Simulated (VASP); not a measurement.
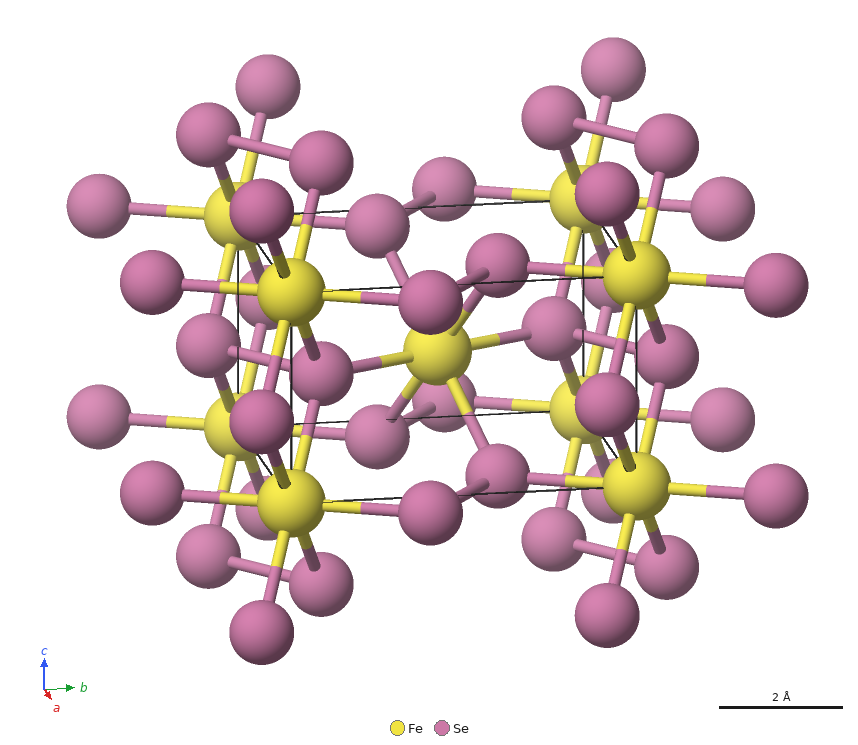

The crystal in a ball-and-stick representation, seen slightly off an axis. The frame is the conventional unit cell; atoms at its boundary are shown with their periodic copies. A few atoms beyond the faces are included.

FeSe2, space group Pnnm (No. 58), a = 4.78 Å, b = 5.76 Å, c = 3.58 Å, α = 90.00°, β = 90.00°, γ = 90.00°.

Computed with VASP, DFT, PBE, plane waves, PAW. Settings: a cutoff energy of 520 eV, a 6×4×8 sampling of the Brillouin zone, Fermi-Dirac smearing of 0.02 eV.

Question: What is the band gap, if any?

Answer: A semiconductor at this level, with a gap of 0.32 eV, indirect; the smallest direct gap is 0.85 eV.

Question: What pressure does the calculation give for this cell?

Answer: The computed pressure is 1.6 GPa (compressed: it would expand).

The cell started as a structure listed in the Materials Project. Earlier steps of the study, as a rule a relaxation of our own, may have changed the cell and positions, so they can lie some per cent off the listed ones. VASP was used for an electronic-structure calculation on it.

The PBE single point behind this (6 atoms in its input) needed 2.3 min of wall time on one MPI rank of Intel Xeon Platinum 8488C. Command: `mpirun -np 1 vasp_std`. The host was shared with other jobs.
